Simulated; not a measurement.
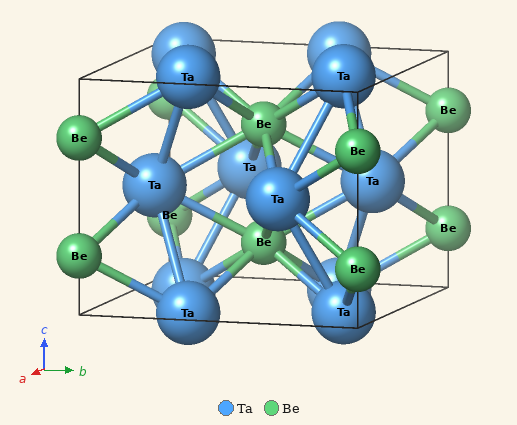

Shown here is a ball-and-stick view of the crystal, taken slightly off an axis. The edges of the conventional unit cell are marked. Cell: a = 6.03 Å, b = 6.03 Å, c = 4.91 Å, α = 90.00°, β = 90.00°, γ = 90.00°.

The initial geometry was a structure listed in the Materials Project. Earlier steps of the study may have refined or changed the cell and positions. The program was used for an electronic-structure calculation on it.

> Describe the arrangement of the atoms.

The structure is one of Ta$_{2}$Be. The atoms follow space group I4/mcm (No. 140); the Bravais lattice is body-centred tetragonal. It has 12 atoms to the cell (8 Ta, 4 Be). Each Ta atom is coordinated by four Be and three Ta (about 2.6 Å to Be, 2.7 to 2.9 Å to Ta). Each Be atom has eight Ta at about 2.6 Å around it. Some metal-metal contacts may not be counted. The bonds build a three-dimensional framework.

The calculation: DFT PBE, scalar-relativistic, plane waves, PAW, with E_cut = 420 eV, k-points about 0.16 Å⁻¹ apart, Gaussian smearing of 0.1 eV, no spin polarisation.

> Is it conducting or gapped at this level?

No gap: in this calculation bands cross the Fermi level.

> How are the electrons shared out in a Bader analysis?

Ta +0.15 e; Be -0.30 e.

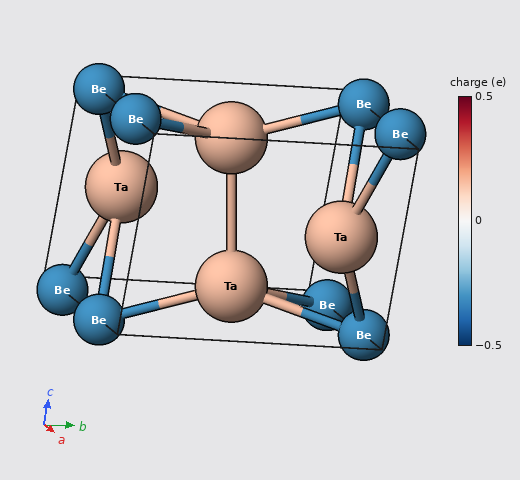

The atoms coloured by those charges. The run's cell of 6 atoms is drawn in a reduced setting, so axes and origin can differ from the first picture.

> Is this the optimised geometry for these settings?

Yes. All forces vanish to within 0.01 eV/Å. The pressure is 0.0 GPa, close to zero.

Cost: the PBE single point behind this (6 atoms in its input) took 75 s on one thread (processor not recorded). The program was a development build.
